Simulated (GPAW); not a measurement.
# SnO2 (Pa-3) in GPAW: convergence with bands over the usual count

Aim: find how far bands over the usual count must go before the results for SnO2 settle, at RPBE. This setting moves, with any that are tied to it; all else stays.

Everything below comes from runs of GPAW 26.7.0. Logs are shortened: lines on timing, memory, paths and dates and some standing lists are left out, and cuts for length are marked. The log counts tension as positive stress, the text compression.

**1. The structure**

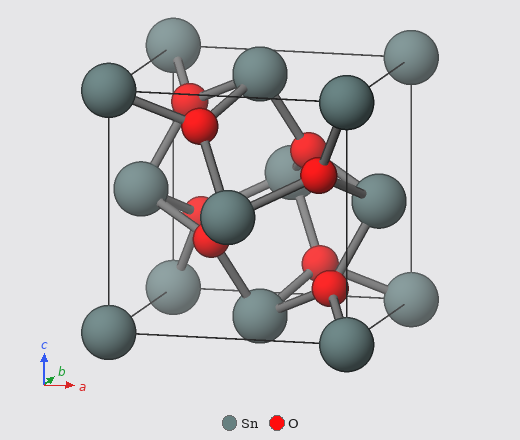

The structure, seen slightly off an axis (tin teal, oxygen red).

Measurements of this composition are mostly on another form, of space group No. 136.

**2. With bands over the usual count 0.72**

Contents of run.py:

```python
from ase import Atoms
from ase.dft.bandgap import bandgap
from ase.io import write
from ase.units import GPa
from gpaw import GPAW, PW

atoms = Atoms(['Sn', 'Sn', 'Sn', 'Sn', 'O', 'O', 'O', 'O', 'O', 'O', 'O', 'O'],
              cell=[[5.175256, 0.0, 0.0],
                    [0.0, 5.175256, 0.0],
                    [0.0, 0.0, 5.175256]],
              scaled_positions=[[0.0, 0.0, 0.0],
                                [0.5, 0.0, 0.5],
                                [0.5, 0.5, 0.0],
                                [0.0, 0.5, 0.5],
                                [0.661098, 0.838902, 0.161098],
                                [0.838902, 0.161098, 0.661098],
                                [0.161098, 0.661098, 0.838902],
                                [0.338902, 0.338902, 0.338902],
                                [0.661098, 0.661098, 0.661098],
                                [0.838902, 0.338902, 0.161098],
                                [0.161098, 0.838902, 0.338902],
                                [0.338902, 0.161098, 0.838902]],
              pbc=True)

calc = GPAW(mode=PW(800),
            xc='RPBE',
            kpts={'size': (3, 3, 3), 'gamma': True},
            occupations={'name': 'fermi-dirac', 'width': 0.05},
            nbands=59,
            convergence={'density': 1e-05, 'energy': 1e-05},
            maxiter=100,
            txt='gpaw.txt')
atoms.calc = calc
energy = atoms.get_potential_energy()
forces = atoms.get_forces()
stress = atoms.get_stress()
calc.write('gs.gpw')
write('result.traj', atoms)
print(f'Energy: {energy:.6f} eV')
print('Forces (eV/A):')
print(forces.round(4))
print('Stress (GPa):', (stress / GPa).round(3))
print('Fermi level:', round(calc.get_fermi_level(), 4), 'eV')
print(f'Gap: {bandgap(calc)[0]:.4f} eV, direct: {bandgap(calc, direct=True)[0]:.4f} eV')
```

Potentials or basis: the program's PAW data sets (release 1.2.1) made for this functional, pw.

Command:

```sh
OMP_NUM_THREADS=1 python run.py
```

Run time: 68 s. Hardware: 1 thread of Arm Neoverse V2, shared host; peak memory 0.31 GiB.

What came out:

- Free energy: -71.5332 eV
- Pressure: 2.4 GPa
- Largest force: 0.013 eV/Å
- Band gap on the k mesh: 0.67 eV, indirect (least direct gap 0.72 eV)

**3. With bands over the usual count 0.8**

run.py, as its differences from that of step 2:

```diff
@@ -28,3 +28,3 @@
             occupations={'name': 'fermi-dirac', 'width': 0.05},
-            nbands=59,
+            nbands=65,
             convergence={'density': 1e-05, 'energy': 1e-05},
```

Potentials or basis: the program's PAW data sets (release 1.2.1) made for this functional, pw.

Command:

```sh
OMP_NUM_THREADS=1 python run.py
```

Run time: 74 s. Hardware: 1 thread of Arm Neoverse V2, shared host; peak memory 0.31 GiB.

It converged, with:

```yaml
Free_energy: -71.5332 eV
Pressure: 2.4 GPa
Largest_force: 0.014 eV/Å
Band_gap_on_the_k_mesh: 0.67 eV, indirect (least direct gap 0.72 eV)
```

**4. With bands over the usual count 0.9**

run.py, as its differences from that of step 3:

```diff
@@ -28,3 +28,3 @@
             occupations={'name': 'fermi-dirac', 'width': 0.05},
-            nbands=65,
+            nbands=73,
             convergence={'density': 1e-05, 'energy': 1e-05},
```

Command:

```sh
OMP_NUM_THREADS=1 python run.py
```

Run time: 82 s. Hardware: 1 thread of Arm Neoverse V2, shared host; peak memory 0.32 GiB.

The run converged. Its results:

```
Free energy            : -71.5332 eV
Pressure               : 2.4 GPa
Largest force          : 0.013 eV/Å
Band gap on the k mesh : 0.67 eV, indirect (least direct gap 0.72 eV)
```

**5. With bands over the usual count 1**

run.py, as its differences from that of step 4:

```diff
@@ -28,3 +28,3 @@
             occupations={'name': 'fermi-dirac', 'width': 0.05},
-            nbands=73,
+            nbands=81,
             convergence={'density': 1e-05, 'energy': 1e-05},
```

Command:

```sh
OMP_NUM_THREADS=1 python run.py
```

Wall time 90 s (1 thread of Arm Neoverse V2, shared host); peak memory 0.33 GiB.

It converged, with:

```yaml
Free_energy: -71.5332 eV
Pressure: 2.4 GPa
Largest_force: 0.013 eV/Å
Band_gap_on_the_k_mesh: 0.67 eV, indirect (least direct gap 0.72 eV)
```

**6. With bands over the usual count 1.3**

run.py, as its differences from that of step 5:

```diff
@@ -28,3 +28,3 @@
             occupations={'name': 'fermi-dirac', 'width': 0.05},
-            nbands=81,
+            nbands=106,
             convergence={'density': 1e-05, 'energy': 1e-05},
```

Potentials or basis: the program's PAW data sets (release 1.2.1) made for this functional, pw.

Command:

```sh
OMP_NUM_THREADS=1 python run.py
```

Wall time 2 min (1 thread of Arm Neoverse V2, shared host); peak memory 0.35 GiB.

It converged, with:

* Free energy: -71.5332 eV
* Pressure: 2.4 GPa
* Largest force: 0.014 eV/Å
* Band gap on the k mesh: 0.67 eV, indirect (least direct gap 0.72 eV)

**7. With bands over the usual count 1.7**

run.py, as its differences from that of step 6:

```diff
@@ -28,3 +28,3 @@
             occupations={'name': 'fermi-dirac', 'width': 0.05},
-            nbands=106,
+            nbands=138,
             convergence={'density': 1e-05, 'energy': 1e-05},
```

Command:

```sh
OMP_NUM_THREADS=1 python run.py
```

Wall time 2.8 min (1 thread of Arm Neoverse V2, shared host); peak memory 0.38 GiB.

The run converged. Its results:

```yaml
Free_energy: -71.5332 eV
Pressure: 2.4 GPa
Largest_force: 0.013 eV/Å
Band_gap_on_the_k_mesh: 0.67 eV, indirect (least direct gap 0.72 eV)
```

**8. With bands over the usual count 2.5**

run.py, as its differences from that of step 7:

```diff
@@ -28,3 +28,3 @@
             occupations={'name': 'fermi-dirac', 'width': 0.05},
-            nbands=138,
+            nbands=203,
             convergence={'density': 1e-05, 'energy': 1e-05},
```

Potentials or basis: the program's PAW data sets (release 1.2.1) made for this functional, pw.

Command:

```sh
OMP_NUM_THREADS=1 python run.py
```

gpaw.txt:

```text
__  _  _
 | _ |_)|_||  |
 |__||  | ||/\| - 26.7.0

Input parameters:
  mode=PW(ecut=800.0),
  convergence={'density': 1e-05, 'energy': 1e-05},
  kpts=MonkhorstPack(size=(3, 3, 3), gamma=True),
  maxiter=100,
  nbands=203,
  occupations=Occupations(name='fermi-dirac', width=0.05),
  xc=XC(name='RPBE')

Diagonalizing LCAO Hamiltonian
Converting LCAO to pw mode
    .------------.
   /|            |
  / |O           |
 *  | O     O    |
 |  | O          |
 |Sn|       O    |
 |  .-OSn---O----.
 | /         O  /
 |/      Sn    /
 Sn-----------*

Atoms  # Å, Bohr magnetons
|    | symbol |        x |        y |        z |    initial magnetic moments |
|----|--------|----------|----------|----------|-----------------------------|
|  0 |     Sn | 0.000000 | 0.000000 | 0.000000 | ( 0.0000,  0.0000,  0.0000) |
|  1 |     Sn | 2.587628 | 0.000000 | 2.587628 | ( 0.0000,  0.0000,  0.0000) |
|  2 |     Sn | 2.587628 | 2.587628 | 0.000000 | ( 0.0000,  0.0000,  0.0000) |
|  3 |     Sn | 0.000000 | 2.587628 | 2.587628 | ( 0.0000,  0.0000,  0.0000) |
|  4 |      O | 3.421351 | 4.341533 | 0.833723 | ( 0.0000,  0.0000,  0.0000) |
|  5 |      O | 4.341533 | 0.833723 | 3.421351 | ( 0.0000,  0.0000,  0.0000) |
|  6 |      O | 0.833723 | 3.421351 | 4.341533 | ( 0.0000,  0.0000,  0.0000) |
|  7 |      O | 1.753905 | 1.753905 | 1.753905 | ( 0.0000,  0.0000,  0.0000) |
|  8 |      O | 3.421351 | 3.421351 | 3.421351 | ( 0.0000,  0.0000,  0.0000) |
|  9 |      O | 4.341533 | 1.753905 | 0.833723 | ( 0.0000,  0.0000,  0.0000) |
| 10 |      O | 0.833723 | 4.341533 | 1.753905 | ( 0.0000,  0.0000,  0.0000) |
| 11 |      O | 1.753905 | 0.833723 | 4.341533 | ( 0.0000,  0.0000,  0.0000) |

Unit cell  # Å
| periodic |        x |        y |        z |  lengths |    angles |
|----------|----------|----------|----------|----------|-----------|
|      yes | 5.175256 | 0.000000 | 0.000000 | 5.175256 | 90.000000 |
|      yes | 0.000000 | 5.175256 | 0.000000 | 5.175256 | 90.000000 |
|      yes | 0.000000 | 0.000000 | 5.175256 | 5.175256 | 90.000000 |

Number of symmetries: 6
Symmetry operations  # r_c * U_cc + t_c -> r_c
|   | kind |            matrix            |
|---|------|------------------------------|
| 0 |  E   |  1, 0, 0,  0, 1, 0,  0, 0, 1 |
| 1 |  C3  |  0, 1, 0,  0, 0, 1,  1, 0, 0 |
| 2 |  C3  |  0, 0, 1,  1, 0, 0,  0, 1, 0 |
| 3 |  S6  |  0, 0,-1, -1, 0, 0,  0,-1, 0 |
| 4 |  S6  |  0,-1, 0,  0, 0,-1, -1, 0, 0 |
| 5 |  i   | -1, 0, 0,  0,-1, 0,  0, 0,-1 |

BZ-sampling:
  Number of BZ points: 27
  Number of IBZ points: 6

  Monkhorst-Pack size: [3, 3, 3]
  Monkhorst-Pack shift: [0, 0, 0]

K-points  # in reciprocal-cell coordinates
|   |                                coordinates |     weight |
|---|--------------------------------------------|------------|
| 0 | (  0.00000000,   0.00000000,   0.00000000) | 0.03703704 |
| 1 | (  0.33333333,   0.00000000,  -0.33333333) | 0.22222222 |
| 2 | (  0.33333333,   0.00000000,   0.00000000) | 0.22222222 |
| 3 | (  0.33333333,   0.33333333,  -0.33333333) | 0.22222222 |
| 4 | (  0.33333333,   0.33333333,   0.00000000) | 0.22222222 |
| 5 | (  0.33333333,   0.33333333,   0.33333333) | 0.07407407 |

Plane wave coefficients: 7151
Cutoff: 800.0 eV

Spin-components: 1 (collinear spins)
Bands:           203
Projectors:      64
Spin-degeneracy: 2
Datatype:        complex128

Parallelization:
  kpt:    1
  domain: 1
  band:   1

Density:
  Valence electrons: 104.0
  Components: 1
  Grid points: [35 35 35]
  Charge: 0.0  # |e|

Potential:
  Grid points: [35 35 35]

species:
  Sn:
    name:    Tin
    Z:       50.0
    valence: 14
    core:    36
    charge:  0.0  # [|e|]
    compensation charges:
      type: gauss
      rc: 0.38  # [Å]
      lmax: 2
    cutoffs:
      filter: 2.23  # [Å]
      core: 2.35  # [Å]
    projectors
    | kind |    occ | energy [eV] | rcut [Å] |
    |------|--------|-------------|----------|
    |   5s |  2.000 |     -10.465 |    1.201 |
    |   5p |  2.000 |      -3.644 |    1.270 |
    |   4d | 10.000 |     -25.852 |    1.185 |
    |    s |        |      16.747 |    1.201 |
    |    p |        |      23.567 |    1.270 |
    |    d |        |       1.359 |    1.185 |

    Using partial waves for Sn as LCAO basis

  O:
    name:    Oxygen
    Z:       8.0
    valence: 6
    core:    2
    charge:  0.0  # [|e|]
    compensation charges:
      type: gauss
      rc: 0.21  # [Å]
      lmax: 2
    cutoffs:
      filter: 1.17  # [Å]
      core: 0.83  # [Å]
    projectors
    | kind |    occ | energy [eV] | rcut [Å] |
    |------|--------|-------------|----------|
    |   2s |  2.000 |     -24.041 |    0.688 |
    |   2p |  4.000 |      -8.984 |    0.598 |
    |    s |        |       3.170 |    0.688 |
    |    p |        |      18.228 |    0.598 |
    |    d |        |       0.000 |    0.619 |

    Using partial waves for O as LCAO basis

Reference energy: -688422.280077  # eV

eigensolver:
  PPCG
  Converge bands: occupied
  niter=2

density mixing:
  MSR1-Mixer
  Pratt-step length: 0.05
  Maximum mixing coefficient: 0.75
  Old densities: 10
  SVD Regularization: 0.005
  Good broyden scale: 1.0
  Trust region scale: 1.0
  Backstep threshold: 4.0
  History deletion threshold: 6.0
  Fourier metric: weight=20.0, sigma=0.015

occupation numbers:
  Fermi-Dirac:
    width: 0.0500  # eV

poisson solver:
  ecut: 6400.0  # eV

xc functional:
  name: RPBE with 2 nearest neighbor stencil

convergence criteria:
- Maximum integral of absolute [dens]ity change: 1e-05 electrons / valence electron
- Maximum [total energy] change in last 3 cyles: 1e-05 eV / valence electron
- Maximum integral of absolute [eigenst]ate change: 4e-08 eV^2 / valence electron
maximum number of iterations: 100

SCF iterations
|iter     | |      energy | eigst |  dens |
|---------|-|-------------|-------|-------|
|iter:   1| |  -81.776737 | +0.77 |       |
|iter:   2| |  -79.727337 | -1.23 | -0.86 |
|iter:   3| |  -72.116378 | -1.96 | -0.93 |
|iter:   4| |  -71.513247 | -2.85 | -1.33 |
|iter:   5| |  -71.532129 | -3.27 | -1.73 |
|iter:   6| |  -71.532810 | -4.64 | -2.56 |
|iter:   7| |  -71.532941c| -5.81 | -3.01 |
|iter:   8| |  -71.533106c| -5.71 | -3.23 |
|iter:   9| |  -71.533106c| -7.27 | -4.08 |
|iter:  10| |  -71.533107c| -8.11c| -4.60 |
|iter:  11| |  -71.533108c| -7.69c| -5.04c|

Converged in 11 steps
Energy contributions relative to reference atoms: (reference = -688422.280077)

Energy contributions:
  Kinetic:         126.680585
  Coulomb:        -113.411708
  Zero:              0.872185
  External:          0.000000
  Xc:              -85.674043
  Entropy:          -0.000254
  Spinorbit:         0.000000
  ----------------------------
  Free energy:     -71.533234
  Extrapolated:    -71.533108

dipole moment: (-33.773508, -33.773508, -33.773508)  # |e|*Ang

Fermi level: 7.021
Eigenvalues  # (at kpt = [0.000, 0.000, 0.000])
| band index |      eig [eV] | occ [0-2] |
|------------|---------------|-----------|
|          0 |       -14.240 |     2.000 |
|        ... |               |           |
|         44 |         5.625 |     2.000 |
|         45 |         5.625 |     2.000 |
|         46 |         5.929 |     2.000 |
|         47 |         5.929 |     2.000 |
|         48 |         6.364 |     2.000 |
|         49 |         6.576 |     2.000 |
[... 8 lines left out ...]
|         58 |        14.097 |     0.000 |
|         59 |        15.296 |     0.000 |
|        ... |               |           |
|        202 |        62.116 |     0.000 |

Gap: 0.668 eV
Transition (v -> c):
  (s=0, k=2, n=51, [0.33, 0.00, 0.00]) -> (s=0, k=0, n=52, [0.00, 0.00, 0.00])
Direct/indirect transitions are different
Direct gap: 0.717 eV
Transition at: (s=0, k=0, n=51, [0.00, 0.00, 0.00])

Forces  # eV/Ang
|        x |        y |        z |
|----------|----------|----------|
|  0.00000 | -0.00000 |  0.00000 |  # Sn   0
|  0.00000 | -0.00000 |  0.00000 |  # Sn   1
|  0.00000 |  0.00000 |  0.00000 |  # Sn   2
|  0.00000 |  0.00000 |  0.00000 |  # Sn   3
| -0.00778 |  0.00766 | -0.00766 |  # O    4
|  0.00766 | -0.00766 | -0.00778 |  # O    5
| -0.00766 | -0.00778 |  0.00766 |  # O    6
|  0.00780 |  0.00780 |  0.00780 |  # O    7
| -0.00780 | -0.00780 | -0.00780 |  # O    8
|  0.00766 |  0.00778 | -0.00766 |  # O    9
| -0.00766 |  0.00766 |  0.00778 |  # O   10
|  0.00778 | -0.00766 |  0.00766 |  # O   11

Stress tensor  # eV/Ang^3
|         x |         y |         z |
|-----------|-----------|-----------|
| -0.014982 | -0.000002 | -0.000002 |
| -0.000002 | -0.014982 | -0.000002 |
| -0.000002 | -0.000002 | -0.014982 |

# Writing to gs.gpw (mode='')
```

Run time: 4.5 min. Hardware: 1 thread of Arm Neoverse V2, shared host; peak memory 0.44 GiB.

What came out:

```yaml
Free_energy: -71.5332 eV
Pressure: 2.4 GPa
Largest_force: 0.014 eV/Å
Band_gap_on_the_k_mesh: 0.67 eV, indirect (least direct gap 0.72 eV)
```

**9. Summary**

```csv
bands over the usual count,"energy less the tightest run, at zero smearing (meV/atom)",SCF cycles,CPU time (s),peak memory (GiB)
0.72,0.00,11,68,0.31
0.8,0.00,11,74,0.31
0.9,0.00,11,82,0.32
1,0.00,11,90,0.33
1.3,0.00,11,120,0.35
1.7,0.00,11,170,0.38
2.5,0.00,11,270,0.44
```

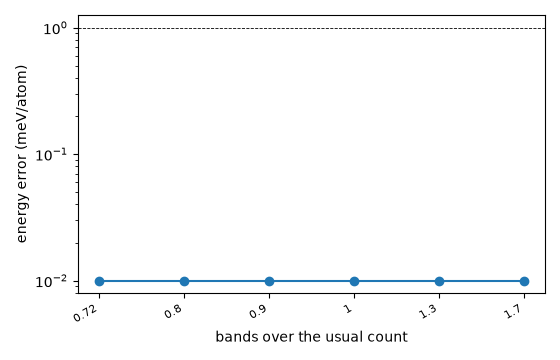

Size of the energy error against the tightest run, which is left out; errors under 0.01 meV/atom are drawn at 0.01, and the dashed line marks 1 meV/atom.

Against the tightest run, the energy stays within 1 meV/atom from 0.72 on. The tightest run that finished is the yardstick and may itself not be fully converged.

Caveats: spin-orbit coupling is left out, which moves the levels of the heavy elements; an odd mesh through Γ misses points on the zone boundary, where band edges often lie.
